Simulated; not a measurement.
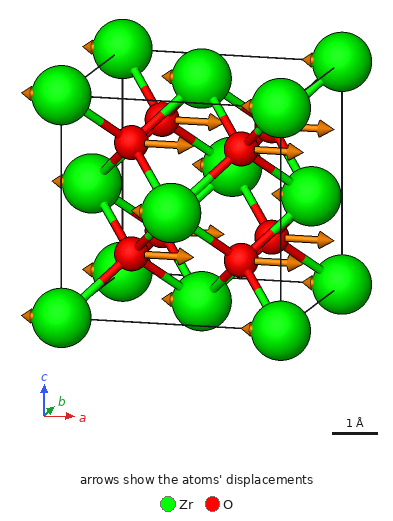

One vibrational mode of solid ZrO2 relaxed at 2 GPa at the zone centre. The orange arrows are the displacements of the atoms (eigenvector over the root of the mass), of arbitrary overall length and sign. The picture is a ball-and-stick view of the conventional cell (4 times the calculation's cell), seen slightly off an axis. Lengths and directions refer to the drawn axes.

Method: DFT PBE, scalar-relativistic, plane waves, PAW. Set-up: plane-wave cutoff 420 eV; k-point mesh 8 × 8 × 8; occupations fixed; target pressure 2 GPa; no spin polarisation.

Frequencies are those without the non-analytic (LO–TO) term.

Question: Describe the mode and give its frequency.

Answer: This is the T₁u mode (triply degenerate; one member of the set is drawn) at 229 cm⁻¹, the lowest optical level, infrared-active by symmetry. The O sublattice moves against the Zr sublattice, along a; the kinetic energy is shared as O 74 %, Zr 26 %. Its infrared intensity is 97 (D/Å)²/amu for the set. The value is the transverse one; the longitudinal partner lies at 639 cm⁻¹.

Run time: the PBE phonon run behind this took 61 s of wall time on one thread of Intel Xeon at 2.5 GHz (Skylake/Cascade Lake), with a peak memory of 0.54 GiB. The command was `dft run input.yaml --threads 1 --pin off --max-ram 3072MiB --backend cpu --events-out ev --progress --plain --runs-dir out`. The host was shared, so the time is rough. The program was a development build.
